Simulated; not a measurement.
# MnB2: the cost of one run

Computed with an electronic-structure code (DFT PBE, scalar-relativistic, plane waves, PAW, unless a step's input says otherwise).

### 1 Starting point

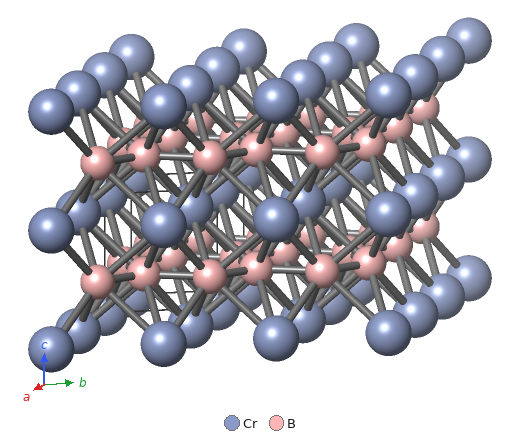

Start, viewed slightly off an axis; chromium light blue, boron pink. 3×3×2 cells are drawn. Atoms on the faces are drawn again on the opposite ones.

Structure file:

```xyz
3
Lattice="2.9585 0.0000 0.0000 -1.4793 2.5621 0.0000 0.0000 0.0000 3.0296" Properties=species:S:1:pos:R:3 pbc="T T T"
Cr    0.0000    0.0000    0.0000
B     0.0000    1.7081    1.5148
B     1.4793    0.8540    1.5148
```

This cell was relaxed beforehand with the same method: volume 7.65 Å³/atom, gap on the mesh none (metal), site moments up to 1.0 μB.

### 2 Swap Cr → Mn

MnB2 starts from the relaxed positions of CrB2, with all lengths scaled by 1.000 from the atoms' radii. Atoms that may carry a moment start with parallel spins.

### 3 Probe: one point at the start (MnB2)

input.yaml

```yaml
crystal:
  lattice:
    - [2.9585150186, 0.0, 0.0]
    - [-1.4792575093, 2.5621491636, 0.0]
    - [0.0, 0.0, 3.0296012153]
  atoms:
    - { symbol: Mn, position: [0.0, 0.0, 0.0], spin: 4.0 }
    - { symbol: B, position: [0.3333333333, 0.6666666667, 0.5] }
    - { symbol: B, position: [0.6666666667, 0.3333333333, 0.5] }
basis:
  ecutwfc: 420
kpoints:
  mp_grid: { grid: [9, 9, 6] }
hamiltonian:
  xc: pbe
scf:
  occupations: { method: gaussian, width: 0.1 }
  lower_state_search: "off"
output:
  forces: true
  stress: true
  eigenvalues: true
  populations: true
magnetization:
  spin_polarized: true
```

**Question.** How long does this run take on 1 thread of an Arm CPU, shared host, and how much memory does it need?

About 4 s, with a peak of 0.29 GiB.
